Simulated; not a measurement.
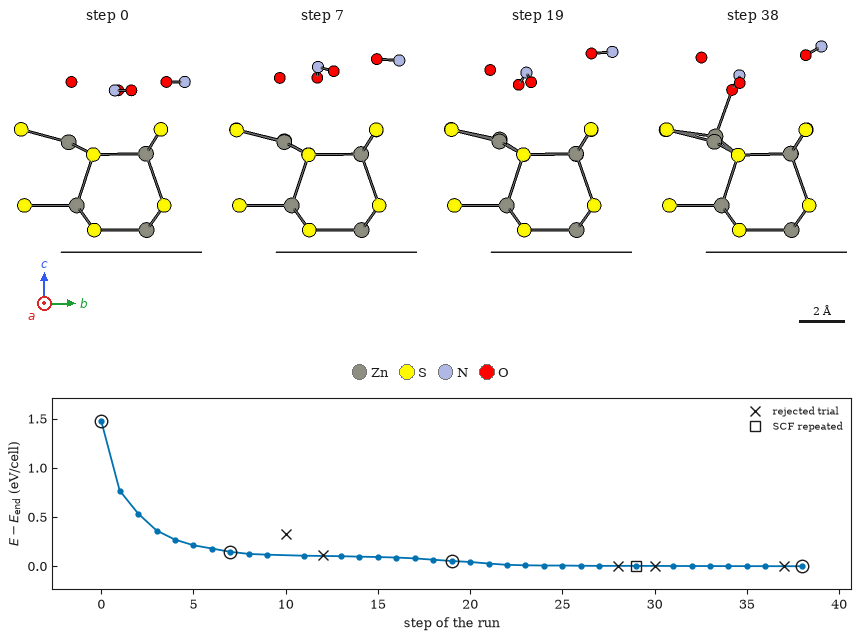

Frames of a constrained relaxation of a slab of composition Zn4S4NO2 (cut from the P6_3mc phase), marked on the history of the run. A ball-and-stick model of the cell of the calculation, outlined in the plane, without the vacuum (origin shifted), seen along the a axis.

Case: 2 NO2 a cell, flat, over a hollow Zn-S site. The slab is the (1 0 0) face of ZnS with NO2 on it. 8 atoms are held fixed.

The calculation used DFT PBE, scalar-relativistic, plane waves, PAW.

Input
```yaml
crystal:
  lattice:
    - [7.6909859768, 0.0, 0.0]
    - [0.0, 6.3053333094, 0.0]
    - [0.0, 0.0, 22.4403928241]
  atoms:
    - { symbol: Zn, position: [0.5, 0.9947802099, 0.3564999982] }
    - { symbol: Zn, position: [0.0, 0.9947802099, 0.3564999982] }
    - { symbol: S, position: [0.5, 0.6202197901, 0.3564999982] }
    - { symbol: S, position: [0.0, 0.6202197901, 0.3564999982] }
    - { symbol: Zn, position: [0.75, 0.4947802099, 0.4059687492] }
    - { symbol: Zn, position: [0.25, 0.4947802099, 0.4059687492] }
    - { symbol: S, position: [0.75, 0.1202197901, 0.4059687492] }
    - { symbol: S, position: [0.25, 0.1202197901, 0.4059687492] }
    - { symbol: Zn, position: [0.75, 0.9903015872, 0.5098826696] }
    - { symbol: Zn, position: [0.25, 0.9903015872, 0.5098826696] }
    - { symbol: S, position: [0.75, 0.6129270756, 0.5083236475] }
    - { symbol: S, position: [0.25, 0.6129270756, 0.5083236475] }
    - { symbol: Zn, position: [0.0, 0.4372028275, 0.5330705331] }
    - { symbol: Zn, position: [0.5, 0.4372028275, 0.5330705331] }
    - { symbol: S, position: [0.0, 0.0971296229, 0.5589118695] }
    - { symbol: S, position: [0.5, 0.0971296229, 0.5589118695] }
    - { symbol: "N", position: [0.25, 0.2671662252, 0.654275619], spin: 1.0 }
    - { symbol: O, position: [0.2501826529, 0.4568818417, 0.654275619] }
    - { symbol: O, position: [0.3622690178, 0.1358635208, 0.654275619] }
    - { symbol: "N", position: [0.75, 0.7671662252, 0.6373418691], spin: 1.0 }
    - { symbol: O, position: [0.5958170011, 0.7921305289, 0.6373418691] }
    - { symbol: O, position: [0.8713695104, 0.8858126619, 0.6373418691] }
basis:
  ecutwfc: 420
kpoints:
  mp_grid: { grid: [2, 3, 1] }
hamiltonian:
  xc: pbe
scf:
  occupations: { method: gaussian, width: 0.05 }
output:
  forces: true
  eigenvalues: true
  populations: true
magnetization:
  spin_polarized: true
relax:
  adjacent_minimum: "off"
  f_tol: 0.04
  max_steps: 100
  constraints: [{ sites: [0, 1, 2, 3, 4, 5, 6, 7] }]
efield:
  axis: 3
  dipole_correction: true
  ramp_width: 0.04
```

Run as
```bash
dft run input.yaml --threads 4 --pin off --max-ram 12288MiB --backend cpu --events-out ev --progress --plain --runs-dir out
```

Question: What happens along the run?

Answer: The energy falls by 1.477 eV per cell of the calculation in 32 accepted moves (38 points after the start). Largest force component left free by the constraints: 1.5 eV/Å at the start, 0.036 eV/Å at the end. The line search rejected the trial steps at points 10, 12, 28, 30, 37 of the run, counted from 0. 1 step only repeated the SCF at the same geometry. The forces were under the threshold at step 31 (counted from 0), but the run went on from there. The largest move is that of O22, 1.87 Å at 80° to the normal (+c side). By element the largest moves are O 1.87 Å, N 1.73 Å, Zn 0.27 Å, S 0.03 Å. The cell doesn't change. Among the contacts that change: Zn14–O21 3.321 → 2.233 Å, S11–Zn14 2.288 → 2.328 Å, N20–O21 1.196 → 1.234 Å, S12–Zn14 2.288 → 2.324 Å. New near contacts form: Zn14–O21 (3.32 → 2.23 Å). Bond angles that change, for instance: Zn6–S12–Zn14 94.7° → 102.2°, O21–N20–O22 133.7° → 128.3°, Zn9–S16–Zn14 99.0° → 103.1°. Cost: 11 min on 4 threads of Intel(R) Xeon(R) 6975P-C (Granite Rapids), with other jobs on the host, peak memory 3 GiB. From step 0 to 7: N20 moves most (1.18 Å), energy −1.330 eV per cell of the calculation. From step 7 to 19: O22 moves most (0.97 Å), energy −93.4 meV per cell of the calculation. From step 19 to 38: O18 moves most (0.92 Å), energy −52.9 meV per cell of the calculation.

```tsv
step	E − E(0), meV/atom	largest force component, eV/Å	note
0	0.00	1.4995	
1	-32.18	0.7891	
2	-42.77	2.0179	
3	-50.62	0.8875	
4	-54.83	0.7899	
5	-57.42	0.4128	
6	-58.94	0.3069	
7	-60.46	0.1732	
8	-61.42	0.2466	
9	-61.78	0.1145	
10	-52.24	3.6633	rejected
11	-62.26	0.1467	
13	-62.49	0.3298	
14	-62.70	0.2072	
16	-63.11	0.1008	
17	-63.49	0.1590	
19	-64.71	0.3289	
20	-65.15	0.6828	
22	-66.47	0.4470	
23	-66.69	0.2907	
25	-66.79	0.2313	
26	-66.90	0.1496	
28	-66.95	0.1385	rejected
29	-66.95	0.1331	same geometry, SCF repeated
31	-67.00	0.0188	
32	-67.03	0.0265	
34	-67.07	0.0742	
35	-67.08	0.0352	
37	-67.05	0.2839	rejected
38	-67.12	0.0365
```

Limits of the set-up: the periodic images lie only 6.3 Å apart, so the values are limited by the cell's size.
